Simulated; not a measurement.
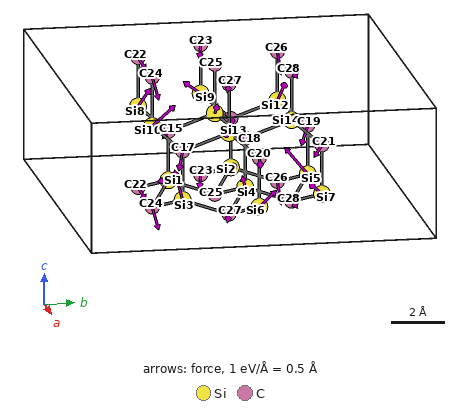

Starting geometry of a wire of composition SiC with the computed forces as purple arrows. A ball-and-stick model of the cell of the calculation, with the vacuum cut short (origin shifted), seen slightly off an axis.

Case: wire along [0 0 1], 28 atoms a period.

The calculation used an electronic-structure code, DFT PBE, scalar-relativistic, plane waves, PAW. (plane-wave cutoff 420 eV; k-point mesh 1 × 1 × 7; occupations gaussian; smearing width 0.05 eV; collinear spin; cell relaxed at fixed a, b, alpha, beta, gamma; force threshold 0.02 eV/Å; at most 45 steps)

Question: What follows when this structure is relaxed?

Answer: It isn't relaxed: the largest force vector, on Si atoms, is 2.78 eV/Å. The final displacements follow the starting forces only in part (cosine between the two patterns 0.45). Over 12 accepted moves (15 points after the start) the energy falls by 10.816 eV per cell of the calculation. Largest force component: 2 eV/Å at the start, 0.0051 eV/Å at the end. The line search rejected the trial steps at points 7, 10 of the run, counted from 0. At 1 point the geometry stayed and the basis and grid were re-selected for the new cell (energy shift of 4.2 meV per cell of the calculation at most each time). The largest moves relative to the layer's centre, 0.90 Å, are those of C atoms. Largest moves by element: C 0.90 Å, Si 0.37 Å. Along the periodic axis the drawn cell goes c 5.074 → 5.119 Å (+0.9 %). Near-neighbour distances that change, for instance: C–C 3.092 → 1.372 Å, Si–Si 3.092 → 2.426 Å, Si–Si 3.092 → 3.396 Å, C–Si 1.907 → 1.762 Å. New near contacts form: C–C (3.09 → 1.37 Å), Si–Si (3.09 → 2.43 Å). Among the angles between lasting bonds that change: C–Si–C 109.5° → 88.3°, Si–C–Si 109.5° → 126.4°, Si–C–Si 109.5° → 94.2°. The program noted that the starting moments weren't kept. The run may lie on a higher electronic state than the lowest, so the end point isn't shown to be the ground-state structure. Cost: 21 min on 4 threads of Intel(R) Xeon(R) Processor @ 2.70GHz, with other jobs on the host, peak memory 2.9 GiB.
